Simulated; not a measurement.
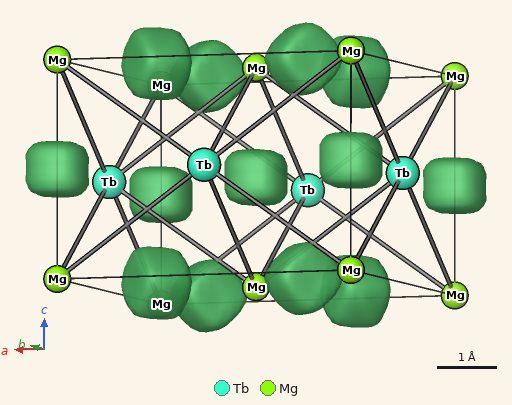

The picture shows: TbMg. Isosurface of the ELF at 0.65 (green), seen at an oblique angle. Core shells are left out. Sticks mark near contacts.

Space group Pm-3m; computed pressure about 2 GPa in this cell; not the lowest SCF solution found, which lies 12 meV/atom lower; Hubbard U of 7.78 eV on Tb f only; site moments Tb: +6.3 μB and −6.3 μB in one cell of 4 atoms (antiferromagnetic in this solution, which needn't be the ground state, with some nearest magnetic neighbours parallel and some opposed); spin-polarised.

Theory: DFT, PAW plane waves, PBE+U.

> Identify the bonds, lone pairs and shells in this picture.

At this value the surface marks out six pockets between the atoms, centred on no nucleus (multi-centre or interstitial), counted in one cell of 4 atoms. Regions shared between cells count once.

Values along the shortest contacts:
Tb–Mg (3.24 Å): the ELF is about 0.20 at the midpoint (no shared electron pair shows on this line).

> Which way does charge flow, and how much by Bader's partition?

Electrons move from Tb towards Mg. Bader charges: Tb +0.30 and Mg −0.30 e.

The run behind this (4 atoms in its input) took 24 s of wall time on one thread (processor not recorded). The program was a development build.
